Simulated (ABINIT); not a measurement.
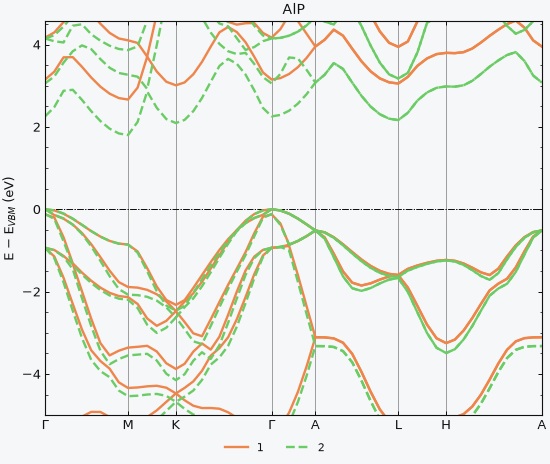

Band structures of wurtzite AlP, space group P6_3mc, 4 atoms in the cell (a = 3.863 Å, c = 6.341 Å (hexagonal axes)), by two methods on the same cell. Each is counted from its own valence-band top.

**Which curve is which? The methods: TB-mBJ, LDA.**

1 is TB-mBJ; 2 is LDA. TB-mBJ gives a gap of 2.66 eV along the path and LDA gives a gap of 1.80 eV along the path.

Settings. TB-mBJ: JTH PAW LDA v2.0, no spin polarisation, no spin-orbit coupling, 8×8×4 k mesh, 653 eV cutoff, Fermi-Dirac smearing of 0.05 eV (ABINIT 10.8.3 (patched build)). LDA: JTH PAW LDA v2.0, no spin polarisation, no spin-orbit coupling, 8×8×4 k mesh, 544 eV cutoff, Fermi-Dirac smearing of 0.05 eV (ABINIT).

Bands are joined in order of energy. The usual form of AlP is zincblende. TB-mBJ: the constant c of TB-mBJ comes from the pseudo density here, which moves gaps by up to 0.3 eV between sets of potentials. TB-mBJ: the PAW data sets were made with another functional. LDA, GGA and most meta-GGA functionals understate gaps.

Wall-clock times with 4 atoms in the input: LDA band structure, 62 s on one thread of Intel Xeon Platinum 8259CL (Skylake/Cascade Lake); TB-mBJ band structure, 4.9 min on one thread of Intel Xeon 6975P-C (Granite Rapids). The times give a sense of scale, and aren't a controlled comparison. The hosts were shared, so the times are rough.
